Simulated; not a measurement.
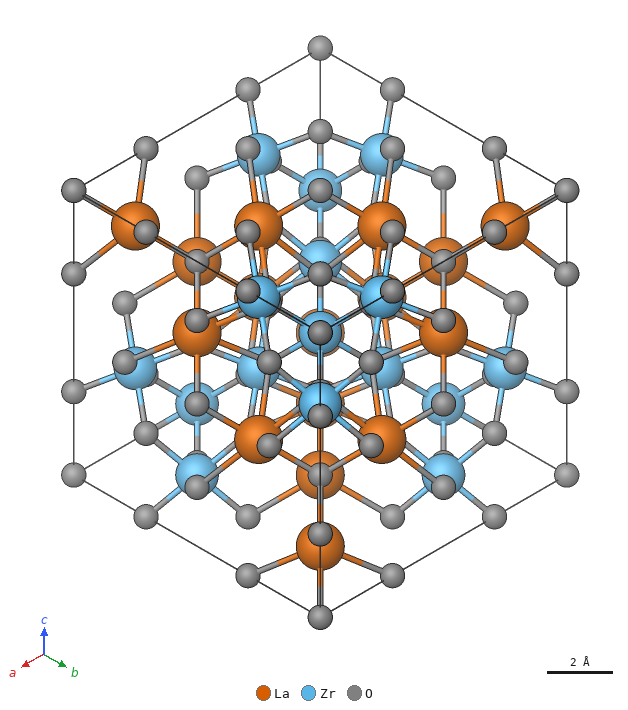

A ball-and-stick rendering, viewed along [111]. Lines trace the edges of the conventional unit cell.

Cell constants: a = 10.79 Å, b = 10.79 Å, c = 10.79 Å, α = 90.00°, β = 90.00°, γ = 90.00°.

Bond cut-offs: La–O up to 3.32 Å, O–Zr up to 2.65 Å (cut-off distances).

The composition is La2Zr2O7.

What lattice type does the structure have?

Face-centred cubic.

Describe the environment of the Zr atoms.

Each Zr has six O in a distorted octahedral arrangement at about 2.1 Å. Some metal-metal contacts may not be counted.

Describe the bonded network.

The bonds build a three-dimensional framework.

The initial geometry was a structure as deposited in the Crystallography Open Database. The atoms were relaxed in a fixed cell with DFT, r2SCAN, plane-wave PAW, scalar-relativistic.

The run behind this (22 atoms in its input) needed 83 s of wall time on 4 threads of Arm Neoverse N1, with a peak memory of 2.3 GiB. The host was shared with other jobs. The program was a development build.
